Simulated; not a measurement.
# Geometry relaxation of ZnSe

System: ZnSe (F-43m, 2 atoms in the cell).
Method: DFT r2SCAN, scalar-relativistic, plane waves, PAW, no spin polarisation.

The structure derives from a Materials Project entry. Figures and captions count atoms from 1; the log counts them from 0 in places.

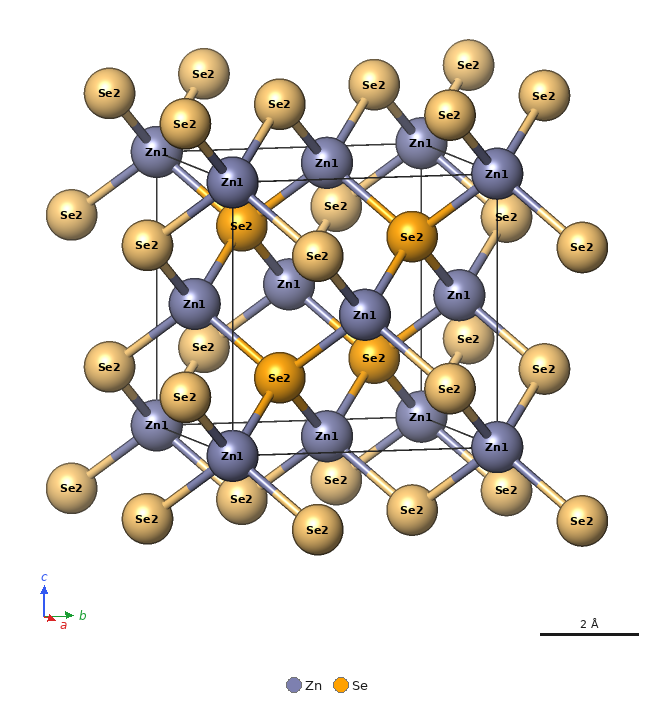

Fig. 1: The structure as given in the input (ball-and-stick view of the cell 4 times as large as that of the calculation, set on its symmetry axes, seen slightly off an axis; neighbours outside the cell are drawn fainter; atoms are numbered from 1 in the order of the input).

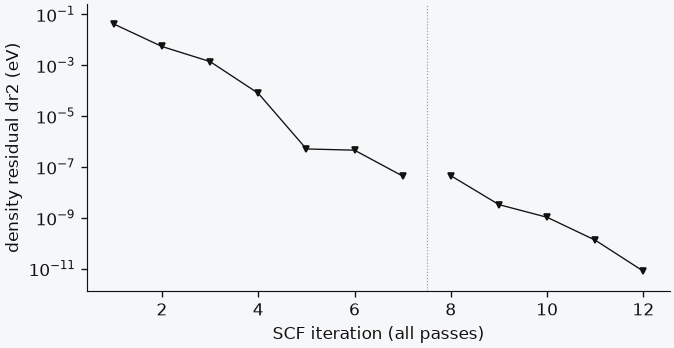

Fig. 2: Convergence of the self-consistent field: density residual dr2 against the SCF iteration. The dotted lines part the SCF passes of the relaxation: geometry steps, rejected trials and re-solves on a re-selected basis. The passes take 7 and 5 iterations.

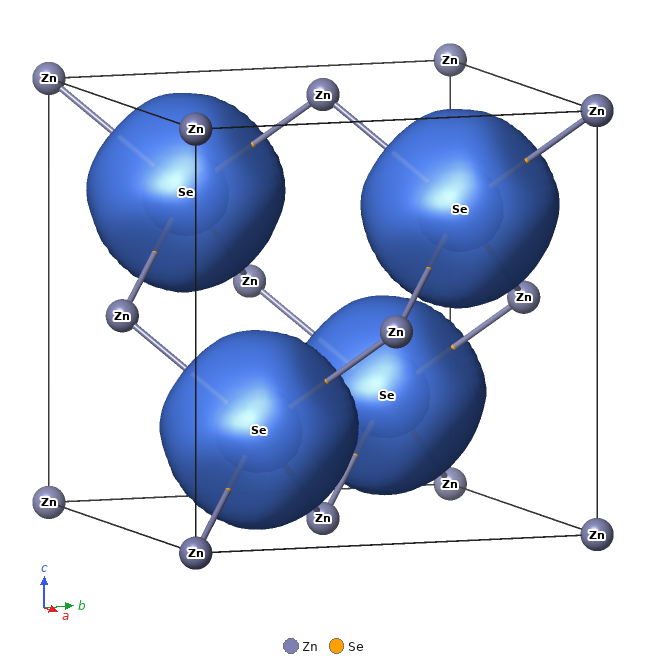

Fig. 3: Isosurface of the electron localisation function at 0.65 (blue), seen slightly off an axis. Core shells and regions of very low density are left out. Sticks mark near contacts. The outline is the cell set on symmetry axes. Values along some short contacts: Zn–Se (2.45 Å): the ELF is about 0.60 at the midpoint. The plotted fields are those of the smooth pseudo-waves, so they aren't physical inside the PAW spheres.

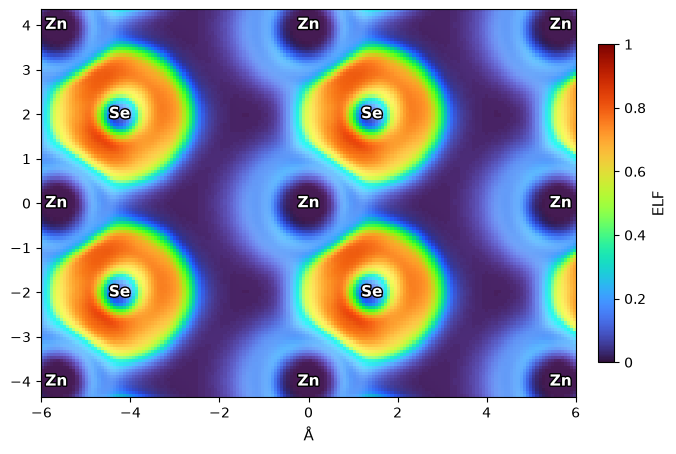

Fig. 4: ELF on the (110) plane of the conventional cell. Atoms in the plane: Zn and Se. Zn–Se (2.45 Å): the ELF is about 0.60 at the midpoint.

The input that produced these results follows, with the program's output.

Input
```yaml
crystal:
  lattice:
    - [0.0, 2.83244254, 2.83244254]
    - [2.83244254, 0.0, 2.83244254]
    - [2.83244254, 2.83244254, 0.0]
  atoms:
    - { symbol: Zn, position: [0.0, 0.0, 0.0] }
    - { symbol: Se, position: [0.25, 0.25, 0.25] }
basis:
  ecutwfc: 500
kpoints:
  mp_grid: { grid: [8, 8, 8] }
hamiltonian:
  xc: r2scan
scf:
  occupations: { method: gaussian, width: 0.02 }
output:
  forces: true
  stress: true
  eigenvalues: true
  write_density: true
  write_potential: true
  elf: true
  volumetric_format: npy
relax:
  adjacent_minimum: "off"
  f_tol: 0.005
  max_steps: 80
  cell: { stress_tol: 0.05 }
```

Launch command:
```bash
dft run input.yaml --threads 8 --pin off --max-ram 20480MiB --backend cpu --events-out ev --progress --plain --runs-dir out
```

Output
```
Engine: dft, x86_64-unknown-linux-gnu
Pseudopotentials: kind: paw
Pseudopotential: Zn, paw, valence charge 12, recommended cutoff 500 eV (meta_gga), Zn.paw
Pseudopotential: Se, paw, valence charge 16, recommended cutoff 500 eV (meta_gga), Se.paw
Functional definition: r2SCAN
  parameter k0 = 0.174
  parameter k1 = 0.065
  parameter a1 = 4.9479
  exchange = r2scan_x(k0 = k0, k1 = k1, a1 = a1)
  correlation = r2scan_c
Crystal: 2 atoms, lattice volume = 45.448 Å³
Basis set: ecut = 500 eV, 1139 PW (Γ), exchange–correlation on 120×120×120 points (64 copies of the dense FFT grid, shifted against one another)
Bands: 18, of which v1, the nominal top of the filled ones, is band 14 counted from 1 (13 counted from 0)
Symmetry: 24 space group operations
Space group: F-43m (ITA 216), of the structure as read, at distance tolerance 3.6e-5 Å
k-points: 29 of 512 (time reversal used)
Non-local potential: Zn, projectors of the file, l = 0: 2, l = 1: 2, l = 2: 3, l = 3: 1
Non-local potential: Se, projectors of the file, l = 0: 2, l = 1: 2, l = 2: 3, l = 3: 1
PAW form: soft (Blöchl's): semilocal exchange-correlation on the pseudo side does not see the compensation charge
PAW frozen core: Zn, regenerated for the run's functional (the file was generated under x = pbe(κ = 0.804, μ = 0.2195149727645171), c = pbe(β = 0.06672455060314922))
PAW frozen core: Se, regenerated for the run's functional (the file was generated under x = pbe(κ = 0.804, μ = 0.2195149727645171), c = pbe(β = 0.06672455060314922))
PAW one-centre angular grid: Zn, 590 points (default); XC on 261 of its mesh's 2673 points in the sphere
PAW one-centre angular grid: Se, 590 points (default); XC on 160 Gauss nodes
Initial density: superposition of atomic densities (neutral atoms: chi_scale 0, normalization atom), corrected by the library's trained network
Initial wavefunctions: pseudopotential atomic-orbital guess
Functional: x = r2scan, c = r2scan; τ floored in thin density (d = 2e-4 eV/Å³)
SCF iter   1: F=—  HF=-8805.502105 eV  |F-HF|=—  |Δ(HF+E_count)|=         —  Δρ=1.40e-2  dr2=4.15e-2  dr2_τ=5.65e-3  ethr=1.77e-3  ⟨swp⟩=5.9  Hψ=2846  notcnv=0
preconditioner: auto → none  [insulator: Δε(μ)=1.864 eV  Ē_g=12.741 eV  σ=0.020 eV  W_gap=1.00  n_scr=14 (ndim 8)  ℏωp=23.4 eV  f_vac=0.116  D(μ)=0.00/eV (n_scr^D=0)  ε∞_Penn≈4.4]
SCF iter   2: F=—  HF=-8805.501982 eV  |F-HF|=—  |Δ(HF+E_count)|=   1.23e-4  Δρ=3.21e-3  dr2=5.41e-3  dr2_τ=1.92e-4  ethr=1.48e-4  ⟨swp⟩=2.4  Hψ=1119  notcnv=0
SCF iter   3: F=—  HF=-8805.498449 eV  |F-HF|=—  |Δ(HF+E_count)|=   3.53e-3  Δρ=2.70e-3  dr2=1.38e-3  dr2_τ=1.17e-5  ethr=1.93e-5  ⟨swp⟩=2.0  Hψ=870  notcnv=0
SCF iter   4: F=—  HF=-8805.498630 eV  |F-HF|=—  |Δ(HF+E_count)|=   1.81e-4  Δρ=5.37e-4  dr2=7.83e-5  dr2_τ=3.85e-6  ethr=4.93e-6  ⟨swp⟩=2.8  Hψ=1055  notcnv=0
SCF iter   5: F=—  HF=-8805.498620 eV  |F-HF|=—  |Δ(HF+E_count)|=   9.56e-6  Δρ=4.10e-5  dr2=5.06e-7  dr2_τ=1.76e-8  ethr=2.79e-7  ⟨swp⟩=2.0  Hψ=928  notcnv=0
SCF iter   6: F=—  HF=-8805.498620 eV  |F-HF|=—  |Δ(HF+E_count)|=   3.25e-9  Δρ=3.50e-5  dr2=4.53e-7  dr2_τ=5.51e-9  ethr=3.57e-10  ⟨swp⟩=9.4  Hψ=4382  notcnv=0
SCF iter   7: F=-8805.498620 eV  HF=-8805.498620 eV  |F-HF|=8.45e-9  |Δ(HF+E_count)|=   3.92e-8  Δρ=1.14e-5  dr2=4.34e-8  dr2_τ=1.36e-10  ethr=3.57e-10  ⟨swp⟩=6.0  Hψ=3103  notcnv=0
SCF 1 converged in 7 iterations: F = -8805.498620 eV  dr2 = 4.34e-8
  greatest PAW one-centre occupation: 1.000 electrons in one spin orbital (limit 2), on the Se atom at site 1 (counted from 0), in its partial waves of l = 2
relax step   1: F+E_penalty+E_count = -8805.49862009 eV  Δ(F+E_penalty+E_count) = +0.000e0 eV  max|allowed force component| = 1.411e-16 eV/Å  Δτ_max = 0.0000 Å  P = +0.018 GPa  Ω = 45.448 Å³  (7 SCF iters, dr2 threshold 1.00e-7 eV, accepted)
Initial density: handed on by an earlier stage of this run
Initial wavefunctions: pseudopotential atomic-orbital guess (no wavefunctions were taken with the density)
iter 1 solved again at ethr=7.71e-8 eV; its pass at ethr=3.10e-3 eV (dr2=2.16e-5 eV) is discarded
SCF iter   1: F=—  HF=-8805.498620 eV  |F-HF|=—  |Δ(HF+E_count)|=         —  Δρ=1.15e-5  dr2=4.50e-8  dr2_τ=1.35e-10  ethr=7.71e-8  ⟨swp⟩=3.0  Hψ=4091  notcnv=0
preconditioner: auto → none  [insulator: Δε(μ)=1.869 eV  Ē_g=12.563 eV  σ=0.020 eV  W_gap=1.00  n_scr=14 (ndim 8)  ℏωp=23.4 eV  f_vac=0.117  D(μ)=0.00/eV (n_scr^D=0)  ε∞_Penn≈4.5]
SCF iter   2: F=—  HF=-8805.498620 eV  |F-HF|=—  |Δ(HF+E_count)|=   3.11e-7  Δρ=3.75e-6  dr2=3.27e-9  dr2_τ=1.93e-10  ethr=1.61e-10  ⟨swp⟩=2.0  Hψ=798  notcnv=0
SCF iter   3: F=—  HF=-8805.498620 eV  |F-HF|=—  |Δ(HF+E_count)|=   2.28e-9  Δρ=2.24e-6  dr2=1.04e-9  dr2_τ=1.50e-11  ethr=1.17e-11  ⟨swp⟩=2.0  Hψ=928  notcnv=0
SCF iter   4: F=—  HF=-8805.498620 eV  |F-HF|=—  |Δ(HF+E_count)|=  1.95e-10  Δρ=5.82e-7  dr2=1.31e-10  dr2_τ=2.73e-12  ethr=3.72e-12  ⟨swp⟩=2.0  Hψ=754  notcnv=0
SCF iter   5: F=-8805.498620 eV  HF=-8805.498620 eV  |F-HF|=3.64e-12  |Δ(HF+E_count)|=  8.00e-11  Δρ=1.53e-7  dr2=7.87e-12  dr2_τ=2.79e-13  ethr=1.00e-12  ⟨swp⟩=6.0  Hψ=2437  notcnv=0
SCF 2 converged in 5 iterations: F = -8805.498620 eV  dr2 = 7.87e-12
relax step   2: F+E_penalty+E_count = -8805.49862010 eV  Δ(F+E_penalty+E_count) = -8.469e-9 eV  max|allowed force component| = 1.503e-16 eV/Å  Δτ_max = 0.0000 Å  P = +0.018 GPa  Ω = 45.448 Å³  stress off target by 1.82e-2 GPa  SCF on the basis re-selected at this cell (its energy is not comparable with the rows above)  (5 SCF iters)
basis re-selected at this cell: Δ(F+E_penalty+E_count) = -8.469e-9 eV, ΔP = -0.000 GPa vs the last step (what re-selecting the basis moved, of the pressure what is left beyond the Pulay correction that the steps carried, after the strain that the cell walked since its last selection, with what the two solves' SCF thresholds leave and, on support functions, any second-order correction that the steps lacked; it is no measure of the basis error at this ecutwfc). This SCF's stress stands 1.82e-2 GPa from its target on what of the cell is left free (relax.cell.stress_tol is 5.00e-2 GPa) and its largest allowed force component is 1.50e-16 eV/Å (relax.f_tol is 5.00e-3 eV/Å): within both
SCF converged after 5 iterations
Free energy (F): -8805.498620 eV
Harris-Foulkes:  -8805.498620 eV  (|F-HF|=3.64e-12)
Internal energy: -8805.498620 eV  (E = F + TS)
E sigma→0 (E₀):  -8805.498620 eV
Fermi energy:    7.420510 eV
--- Per-component energies (eV) ---
  E_band       = -399.295279
  E_kinetic    = 249.564474
  E_local      = -4395.719147  (includes V_loc(G=0)·N_el)
  E_nonlocal   = 22.938695
  E_hartree    = 2039.615410
  E_xc         = -222.233241
  E_vxc        = -159.288096  (∫ρ·V_xc dr)
  E_paw        = -3775.470314  (= ΣΔE_a)
  E_vpaw       = -204.098928  (= ΣTr[D̂ρ^β])
  E_aug_tail   = -0.000239  (compensation charges beyond the density's cutoff)
  E_vtau       = 8.077168  (kinetic-family band-sum trace: ∫τ·v_τ [+ j·A + Jᵃ·Aᵃ] dr)
  E_ewald      = -2722.246869
  E_core_change = -1.947389  (= ΣΔE_core)
  E_smearing   = -0.000000  (= −TS)
  E_closure    = -0.000000  (closes the sum)
  Σ components = -8805.498620   (vs F -8805.498620, Δ=0.00e0)
--- Forces (eV/Å), atoms counted from 1 ---
  atom   1  Zn     0.00000000    -0.00000000    -0.00000000
  atom   2  Se    -0.00000000     0.00000000    -0.00000000
  max |Σ_I F_I| component: 1.80e-16 eV/Å
--- Stress (GPa, compression-positive) ---
        0.018240      -0.000000      -0.000000
       -0.000000       0.018240       0.000000
        0.000000       0.000000       0.018240
  P = ⅓ Tr σ = 0.0182 GPa (0.182 kbar)
--- Band table (eV; the first three rows and the last of 29) ---
  k-point 0: bands = ["-41.0907", "-41.0907", "-41.0907", "-41.0847", "-41.0847", "-7.2351", "-0.2110", "-0.2110", "-0.2110", "0.1917", "0.1917", "6.4858", "6.4858", "6.4858", "8.3550", "12.8060", "12.8060", "12.8060"]
  k-point 1: bands = ["-41.0907", "-41.0907", "-41.0907", "-41.0847", "-41.0847", "-7.1305", "-0.2019", "-0.1943", "-0.1943", "0.1904", "0.1904", "5.2329", "6.3321", "6.3321", "9.2760", "12.7361", "13.0673", "13.0673"]
  k-point 2: bands = ["-41.0907", "-41.0906", "-41.0906", "-41.0847", "-41.0847", "-6.8588", "-0.1571", "-0.1571", "-0.1398", "0.1920", "0.1920", "3.4483", "6.0013", "6.0013", "9.7610", "13.4463", "13.4463", "13.5761"]
  k-point 28: bands = ["-41.0906", "-41.0905", "-41.0903", "-41.0847", "-41.0846", "-6.1305", "-0.0814", "0.0124", "0.1577", "0.1580", "0.4967", "1.7667", "3.6595", "3.7740", "12.3193", "12.5666", "14.0811", "14.7019"]
--- Relaxed structure (1 steps of the walk, 1 accepted, 1 SCFs on fresh bases) ---
  F+E_penalty+E_count = -8805.49862010 eV   max|allowed force component| = 1.503e-16 eV/Å   (the final SCF, on the basis selected at the relaxed cell)
  cell:  # Å, volume = 45.4478 Å³
    - [0.0, 2.83244254, 2.83244254]
    - [2.83244254, 0.0, 2.83244254]
    - [2.83244254, 2.83244254, 0.0]
  atoms:
    - { symbol: Zn, position: [0.0, 0.0, 0.0] }
    - { symbol: Se, position: [0.25, 0.25, 0.25] }
```

Trajectory as extended XYZ (Å, eV, eV/Å), 2 frames, from step=1 to step=2
```
2
Lattice="0.0000 2.8324 2.8324 2.8324 0.0000 2.8324 2.8324 2.8324 0.0000" Properties=species:S:1:pos:R:3:forces:R:3 step=1 energy=-8805.49862 pressure_GPa=0.02
Zn    0.0000    0.0000    0.0000    0.0000   0.0000   0.0000
Se    1.4162    1.4162    1.4162    0.0000   0.0000   0.0000
2
Lattice="0.0000 2.8324 2.8324 2.8324 0.0000 2.8324 2.8324 2.8324 0.0000" Properties=species:S:1:pos:R:3:forces:R:3 step=2 energy=-8805.49862 pressure_GPa=0.02
Zn    0.0000    0.0000    0.0000    0.0000   0.0000   0.0000
Se    1.4162    1.4162    1.4162    0.0000   0.0000   0.0000
```

Summary

```json
{"quantity": "outcome", "value": "converged"}
{"quantity": "space group (tolerance 0.01 Å)", "value": "F-43m (216)"}
{"quantity": "electrons treated", "value": "28"}
{"quantity": "free energy", "value": "−8805.4986 eV"}
{"quantity": "Fermi energy", "value": "7.421 eV"}
{"quantity": "gap on the k-point mesh", "value": "1.87 eV"}
{"quantity": "pressure", "value": "0.02 GPa"}
{"quantity": "final volume", "value": "45.45 Å³"}
{"quantity": "largest force (length of the vector) at the end", "value": "under 0.001 eV/Å"}
{"quantity": "final cell", "value": "a = 4.006 Å, b = 4.006 Å, c = 4.006 Å, α = 60.00°, β = 60.00°, γ = 60.00°"}
{"quantity": "hardware", "value": "8 threads of Intel Xeon @ 2.10GHz (Emerald Rapids), 189 GiB of memory available, shared host"}
{"quantity": "wall time", "value": "6.1 s (CPU time 24 s)"}
{"quantity": "peak memory", "value": "0.55 GiB"}
```
